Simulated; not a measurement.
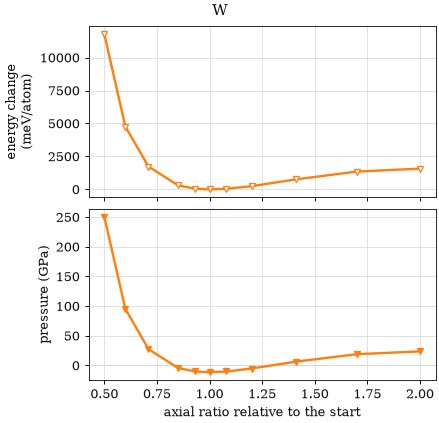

Plotted: energy change and pressure against relative axial ratio for W, space group Im-3m (No. 229).

The given structure:
```yaml
crystal:
  lattice:
    - [-1.59730, 1.59730, 1.59730]
    - [1.59730, -1.59730, 1.59730]
    - [1.59730, 1.59730, -1.59730]
  atoms:
    - { symbol: W, position: [0.00000, 0.00000, 0.00000] }
```

How it was computed, with an electronic-structure code: deformation of a crystal at fixed volume, lengths along the axis scaled against those across it, fractional coordinates fixed, by plane-wave density functional theory with PAW datasets, free energies less that of the undisturbed cell, pressure positive in compression; scalar-relativistic. Level: PBEsol, no spin polarisation.

- wave cutoff: 420 eV
- k mesh: 24×24×24
- occupations: Gaussian
- smearing width: 0.15 eV
- k shift: (0, 0, 0) (mesh steps)
- start: as given
- path: trigonal
- axis direction: (0.5774, 0.5774, 0.5774) (Cartesian unit vector)

> At which relative axial ratio is the energy change least?

The lowest computed point is at relative axial ratio 1.00 (0 meV/atom), and no other minimum shows.

> How does the pressure vary with relative axial ratio?

It goes from 251 GPa at relative axial ratio 0.50 to 24 GPa at 2.00, not monotonically, with a low of −11 GPa at 1.00, and changes sign near 0.83 and 1.29.

Note: atoms far too close at some points of the scan; reference crystal is not relaxed.

The computed values:

| axial ratio relative to the start | energy change (meV/atom) | pressure (GPa) |
| --- | --- | --- |
| 0.50 | 11796 | 251 |
| 0.60 | 4772 | 96 |
| 0.71 | 1733 | 28 |
| 0.85 | 311 | −4 |
| 0.93 | 53 | −10 |
| 1.00 | 0 | −11 |
| 1.08 | 48 | −10 |
| 1.20 | 241 | −5 |
| 1.41 | 757 | 6 |
| 1.70 | 1352 | 19 |
| 2.00 | 1572 | 24 |

Run times: 11 of the runs behind this (PBEsol single point) needed 5.7 to 16 s of wall time each (median 12 s), on one thread of AMD EPYC 7R43 (Zen 3) or Intel Xeon at 2.7 GHz. Launch command: `dft run input.yaml --threads 1 --pin off --max-ram 2560MiB --backend cpu --events-out ev --progress --plain --runs-dir out`. The hosts were shared with other jobs. The program was a development build.
